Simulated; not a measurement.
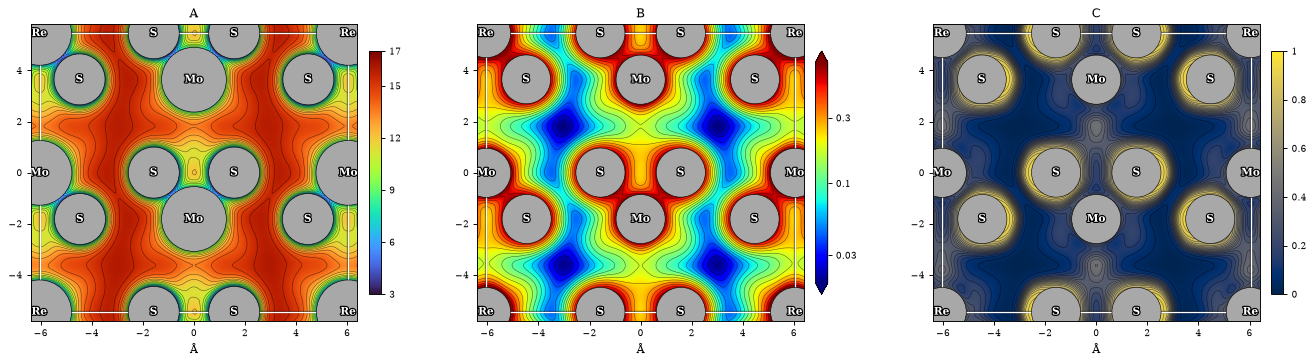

ReMo₇S₁₆ (cell charge −1, with a compensating background) (cell with a defect): 3 fields on the (110) plane of the calculation cell, with unlabelled colour scales. Grey discs cover the atomic cores.

Spin-polarised.

Level of theory: DFT PBE+D3(BJ), scalar-relativistic, plane waves, PAW.

**Which field does each panel show? The fields are: electron localisation function, electrostatic potential energy of an electron and valence pseudo-density.**

Panel A: electrostatic potential energy of an electron (low next to the atoms, rising into the space between them). Panel B: valence pseudo-density. Panel C: electron localisation function. From the grid: Re–S (2.39 Å): the density is about 0.66 e/Å³ at the midpoint; the ELF peaks at about 0.85 in the valence shell of S, 0.8 Å from its nucleus, and is about 0.50 at the midpoint. Mo–S (2.40 Å): the density is about 0.61 e/Å³ at the midpoint; the ELF peaks at about 0.85 in the valence shell of S, 0.8 Å from its nucleus, and is about 0.45 at the midpoint.

The PBE+D3(BJ) relaxation behind this (24 atoms in its input) took 54 s on 4 threads of AMD EPYC 7B13 (Zen 3), with a peak memory of 1.5 GiB. Command: `dft run input.yaml --threads 4 --pin off --max-ram 10240MiB --backend cpu --events-out ev --progress --plain --runs-dir out`. The host was shared, and the program was a development build.
